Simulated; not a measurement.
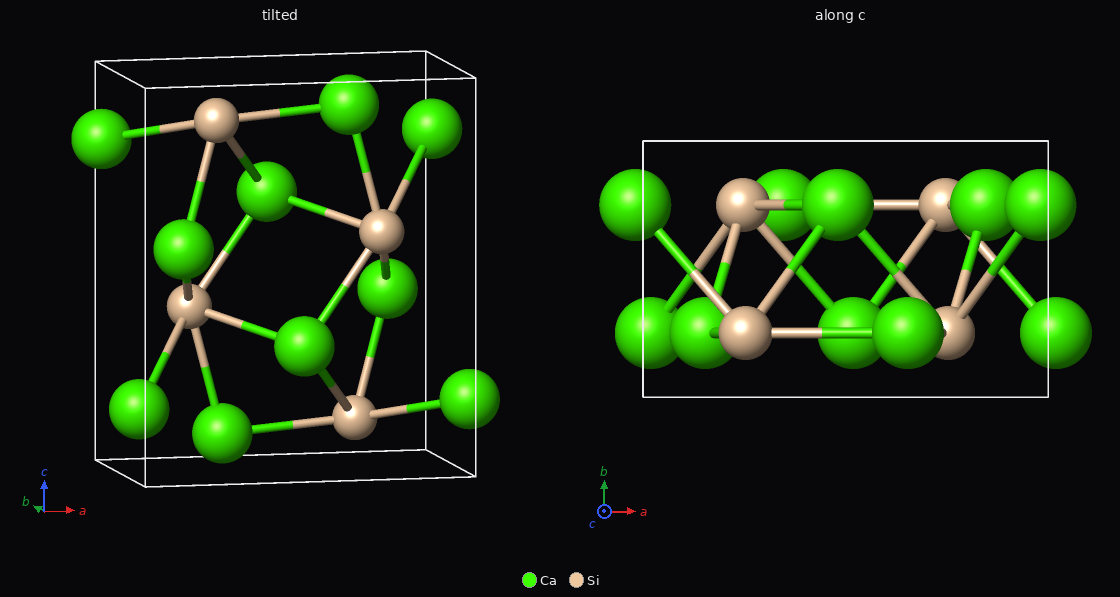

A ball-and-stick rendering, viewed slightly off an axis and along the c axis. The conventional unit cell is outlined; an atom on or near a face, edge or corner is repeated at each equivalent position.

Ca₂Si, space group Pnma (No. 62), a = 7.616 Å, b = 4.814 Å, c = 9.012 Å, α = 90.00°, β = 90.00°, γ = 90.00°. The initial geometry was a structure listed in the Materials Project. Earlier steps of the study may have refined or changed the cell and positions. It went into a calculation with the program.

This one geometry was computed with an electronic-structure code (DFT, plane waves, PAW) at four levels of theory: HSE06, PBE0, r2SCAN and PBE. It was relaxed beforehand with r2SCAN.

### How does the band gap change with the level of theory?

PBE: a gap of 0.30 eV, direct; r2SCAN: a gap of 0.53 eV, direct; HSE06: a gap of 0.71 eV, direct; PBE0: a gap of 1.33 eV, direct.

### Collect the results in a table.

| level | cutoff (eV) | k-mesh of the run's cell | gap (eV) | pressure (GPa) |
| --- | --- | --- | --- | --- |
| HSE06 | 420 | 2×4×2 | 0.71 | 0.3 |
| PBE0 | 420 | 2×4×2 | 1.33 | 0.1 |
| r2SCAN | 500 | 4×6×4 | 0.53 | 0.0 |
| PBE | 420 | 4×6×4 | 0.30 | 0.1 |

Gaps are taken on the k-mesh, the band path or extra points of each run.

Wall times with 12 atoms in the input: r2SCAN single point, 7.5 s; PBE band structure, 7.9 s; HSE06 single point, 96 s; PBE0 single point, 1.7 min. They ran on one NVIDIA H100 GPU, with 2 threads of AMD EPYC 7R13 (Zen 3). Each time covers all that its run computed. The hosts were shared, and the program was a development build.
